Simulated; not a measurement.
System: Co₃W, space group Pm-3m, 4 atoms in the cell.

```
Co W
1.0
     3.56466    0.00000    0.00000
     0.00000    3.56466    0.00000
     0.00000    0.00000    3.56466
Co W
3 1
Cartesian
  1.7823 1.7823 0.0000
  1.7823 0.0000 1.7823
  0.0000 1.7823 1.7823
  0.0000 0.0000 0.0000
```

DFT r2SCAN, scalar-relativistic, plane waves, PAW, spin-polarised, 12×12×12 k mesh, 500 eV cutoff, Gaussian smearing of 0.1 eV.

What does the calculation give for the electronic structure? The path is Γ–X–M–Γ–R–X|R–M.

A metal: 5 spin-up and 3 spin-down bands cross the Fermi level along this path. Bands cross the Fermi level on every line of the path. At Γ the nearest levels lie 0.33 eV below and 0.18 eV above the Fermi level.

The run may have settled in a state above the lowest, so this need not be the ground state. Spin-orbit coupling is left out, which matters for W.

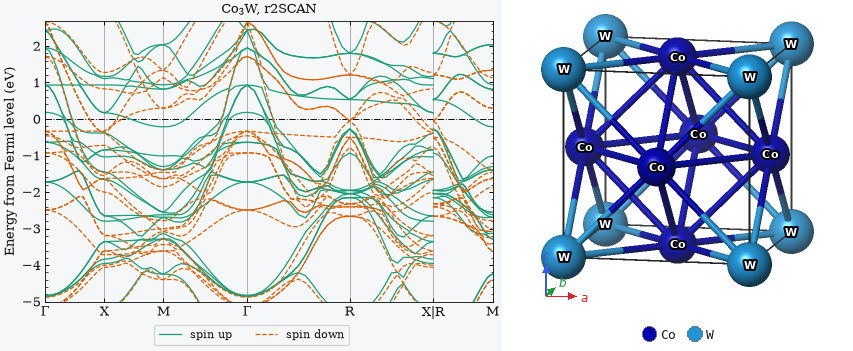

Band structure, beside the structure. Energies are counted from the Fermi level.

A run of the calculation behind this (4 atoms in its input, 2 SCF iterations) took 2.8 min (wall time) on one thread of Intel Xeon at 2.7 GHz, with a peak memory of 0.78 GiB. The host was shared with other jobs. The program was a development build.
